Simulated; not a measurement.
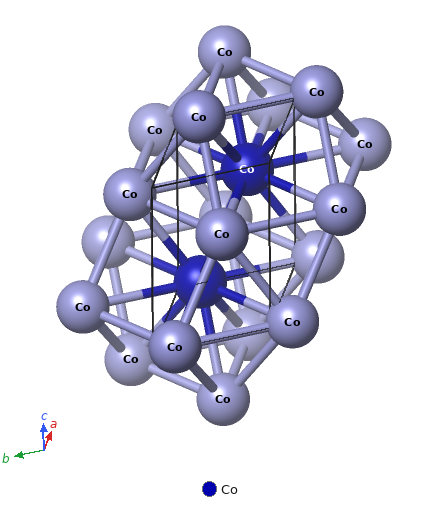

A ball-and-stick picture of a crystal structure, seen from a general direction. Atoms at the boundary of the unit cell (the box) are drawn once for each face, edge or corner they touch. The bonded neighbours beyond the faces are included, in fainter colours.

Size of the cell: a = 2.520 Å, b = 2.552 Å, c = 4.092 Å, α = 90.62°, β = 91.71°, γ = 121.27°.

What is the cell content?

Answer. 2 (cobalt), counting shared atoms by their share.

What are the neighbours of Co?

Answer. Each Co has twelve Co in an anticuboctahedral arrangement at about 2.5 to 2.6 Å.

Describe the bonded network.

Answer. The bonds build a three-dimensional framework.

Name the symmetric structure of which this is a distorted version.

Answer. Strictly the space group is P-1 (No. 2, within 0.01 Å). It is a distorted form of a primitive hexagonal structure, space group P6_3/mmc (No. 194) within 0.45 Å: hexagonal close-packed (Mg type).

The initial geometry was a structure as deposited in the Crystallography Open Database. The cell was then strained or its atoms displaced on purpose. It was run through an electronic-structure code as a DFT input.

At this level of theory the cell isn't at rest (stretched, at -16 GPa), so its distances can differ from those at equilibrium, the more so the softer the solid.

Run time: the run behind this (2 atoms in its input) needed 2.3 min on one thread of Arm Neoverse V2, with a peak memory of 1.6 GiB. Launch command: `dft run input.yaml --threads 1 --pin off --max-ram 3072MiB --backend cpu --events-out ev --progress --plain --runs-dir out`. The host was shared with other jobs. The program was a development build.
